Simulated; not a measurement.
N

Input file:

```
crystal:
  lattice:
    - [0.0, 1.462189884, 1.7546278608]
    - [1.462189884, 0.0, 1.7546278608]
    - [1.462189884, 1.462189884, 0.0]
  atoms:
    - { symbol: "N", position: [0.0, 0.0, 0.0] }
basis:
  ecutwfc: 420
kpoints:
  mp_grid: { grid: [28, 28, 28] }
hamiltonian:
  xc: pbe
  dispersion: d3bj
scf:
  occupations: { method: gaussian, width: 0.15 }
output:
  forces: true
  stress: true
  eigenvalues: true
  write_density: true
  write_potential: true
  elf: true
  volumetric_format: npy
```

Run with:

```sh
dft run input.yaml --threads 1 --pin off --max-ram 1228MiB --backend cpu --events-out ev --progress --plain --runs-dir out
```

Below, planes, directions and counts refer to the conventional cell (a = 2.07 Å, b = 2.07 Å, c = 3.51 Å, α = 90.00°, β = 90.00°, γ = 90.00°).

Space group I4/mmm; a cell that goes back to a database of computed crystals (as listed there, or changed since), not necessarily the ambient phase; computed without spin polarisation.

All numbers below come from DFT PBE+D3(BJ), scalar-relativistic, plane waves, PAW.

The density is the valence pseudo-density of a PAW calculation; it isn't the true density close to the nuclei.

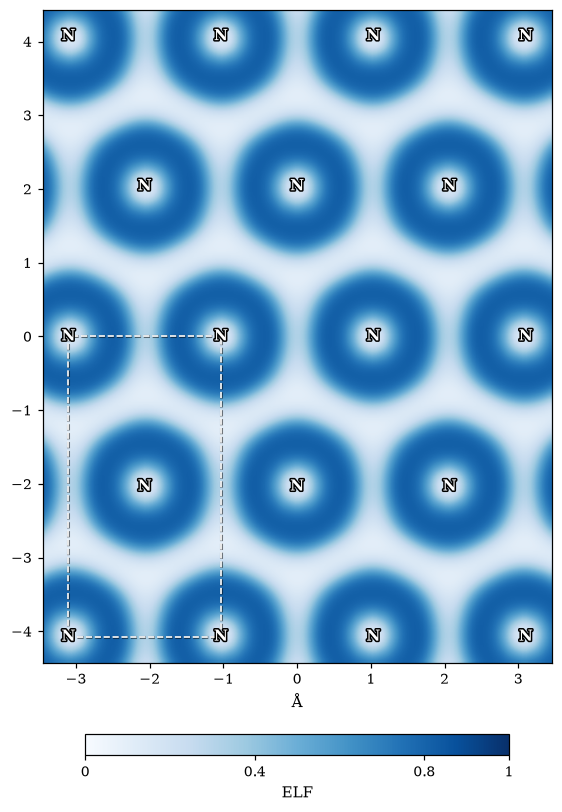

Figure 1. Electron localisation function on the (011) plane of the conventional cell.

Question: Interpret the plot.

Answer: The section cuts through N sites.
N–N (2.07 Å): the ELF peaks at about 0.80 in the valence shell of N, 0.6 Å from its nucleus, and drops to about 0.30 between the two atoms.

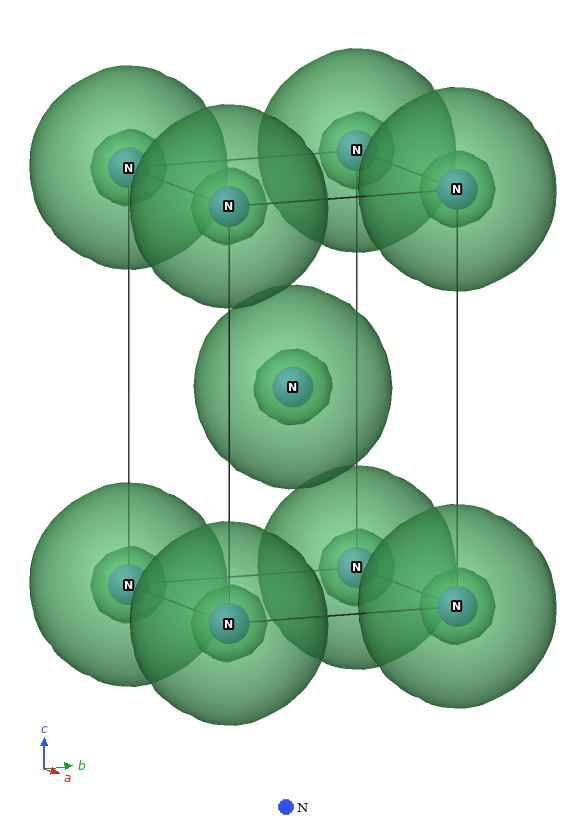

Figure 2. Isosurface of the ELF at 0.6 (green), seen slightly off an axis. Core shells and regions of very low density are left out.

Question: Identify the bonds, lone pairs and shells in this picture.

Answer: The ELF exceeds this value in two regions wrapped around N (the valence shell of each), counted in one cell of 2 atoms. Regions shared between cells count once.

Question: Does the calculation make it a metal, or give it a gap?

Answer: It is gapless in this calculation (a metal or semimetal).

Run time: the PBE+D3(BJ) single point behind this took 9.7 s of wall time on one thread (processor not recorded). The program was a development build.
